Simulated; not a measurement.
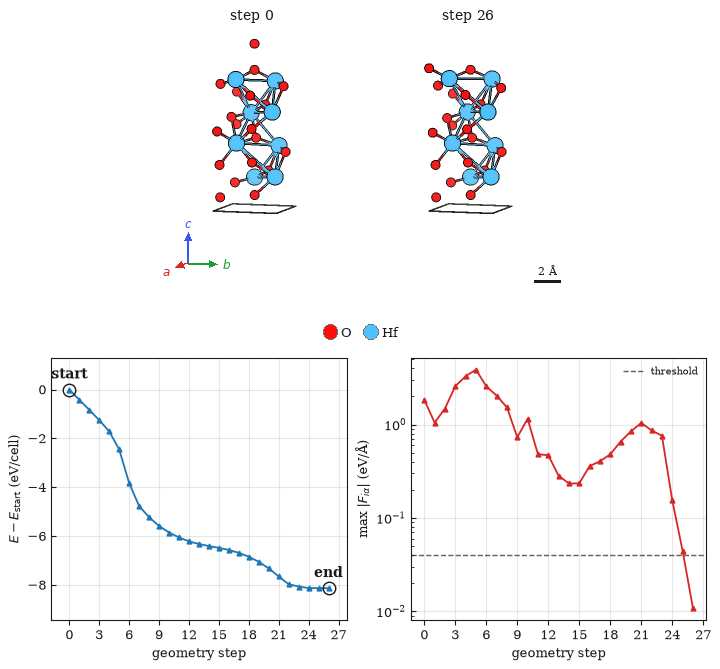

First and last geometry of a constrained relaxation of a slab of composition Hf8O17 (cut from the P2_1/c phase), with the history of the run. The picture is a ball-and-stick view of the cell of the calculation, outlined in the plane, without the vacuum (origin shifted), seen slightly off an axis.

Case: 1 O a cell, anchor, over a top O site. The slab is the (0 0 1) face of HfO2 with O on it. 12 atoms are held fixed.

Method: DFT PBE+D3(BJ), scalar-relativistic, plane waves, PAW. (plane-wave cutoff 420 eV; k-point mesh 3 × 3 × 1; occupations gaussian; smearing width 0.05 eV; collinear spin; dipole correction; atoms relaxed in a fixed cell; force threshold 0.04 eV/Å; at most 100 steps)

Question: Did the run converge, and what did it change?

Answer: It converged. The energy falls by 8.134 eV per cell of the calculation in 26 geometry steps. The largest force component left free by the constraints goes from 1.8 to 0.011 eV/Å. The largest move is that of an O atom, 4.21 Å at 66° to the normal (−c side). By element the largest moves are O 4.21 Å, Hf 0.23 Å. The cell stays as it was. Near-neighbour distances that change, for instance: Hf–O 6.363 → 2.058 Å, Hf–O 3.288 → 1.997 Å, Hf–Hf 3.769 → 3.483 Å, Hf–Hf 3.567 → 3.839 Å. New near contacts form: Hf–O (3.29 → 2.00 Å), Hf–O (6.36 → 2.06 Å). Among the angles between lasting bonds that change: Hf–O–Hf 110.5° → 95.6°, Hf–O–Hf 129.1° → 138.9°, Hf–O–Hf 102.8° → 111.9°. The run may lie on a higher electronic state than the lowest, so the end point isn't shown to be the ground-state structure.

```
step  E − E(0), meV/atom  largest force component, eV/Å
   0                0.00                         1.8420
   1              -16.78                         1.0492
   2              -33.29                         1.4819
   3              -50.12                         2.5740
   4              -68.51                         3.2913
   5              -98.01                         3.8682
   6             -153.17                         2.5683
   7             -190.85                         2.0389
   8             -209.10                         1.5272
   9             -223.42                         0.7310
  10             -234.18                         1.1534
  11             -242.26                         0.4806
  12             -248.61                         0.4698
  13             -252.96                         0.2830
  14             -256.30                         0.2338
  15             -259.32                         0.2348
  16             -262.75                         0.3589
  17             -267.46                         0.4043
  18             -273.73                         0.4796
  19             -282.13                         0.6578
  20             -292.90                         0.8453
  21             -306.03                         1.0407
  22             -318.90                         0.8657
  23             -322.59                         0.7589
  24             -325.17                         0.1542
  25             -325.33                         0.0445
  26             -325.35                         0.0108
```

Limits of the set-up: the periodic images lie only 5.1 Å apart, so the values are limited by the cell's size.

Run time: the PBE+D3(BJ) relaxation behind this (25 atoms in its input) took 19 min of wall time on 8 threads of Intel Xeon Platinum 8259CL (Skylake/Cascade Lake), with a peak memory of 5.2 GiB. The command was `dft run input.yaml --threads 8 --pin off --max-ram 20480MiB --backend cpu --events-out ev --progress --plain --runs-dir out`. The host was shared with other jobs. The program was a development build.
